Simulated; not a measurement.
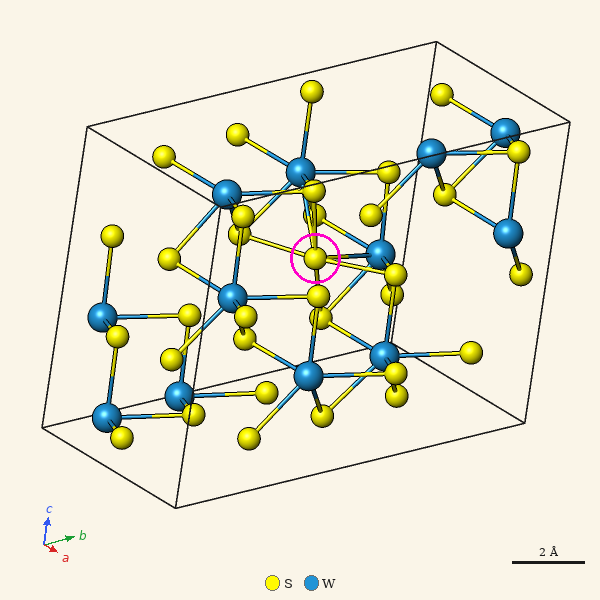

Structure drawing (ball-and-stick), viewed slightly off an axis. Thin lines show the supercell, with boundary atoms drawn in all their periodic places. The host is WS2, in a cell of 39 sites, and the cell carries a charge of -1. A ring marks the defect's site.

**What imperfection does the supercell contain?**

Sulfur on a tungsten site (an antisite). It is bonded to four S and two W (about 2.3 Å to S, 2.6 Å to W). Some metal-metal contacts may not be counted.

Run with DFT PBE, scalar-relativistic, plane waves, PAW and these settings: plane waves up to 420 eV, the zone sampled with 2×2×2 points, Gaussian smearing of 0.01 eV, collinear spins.

**Does the defect leave unpaired spin?**

No net moment in this solution; with an odd number of electrons that comes from partly filled bands.

The atoms were relaxed in the host's cell with the program, DFT PBE, scalar-relativistic, plane waves, PAW.

Time and hardware: the PBE relaxation behind this (39 atoms in its input) needed 3.1 min (wall time) on 4 threads of Intel Xeon 6975P-C (Granite Rapids), with a peak memory of 3.7 GiB. The machine was shared, so the time is rough. The program was a development build.
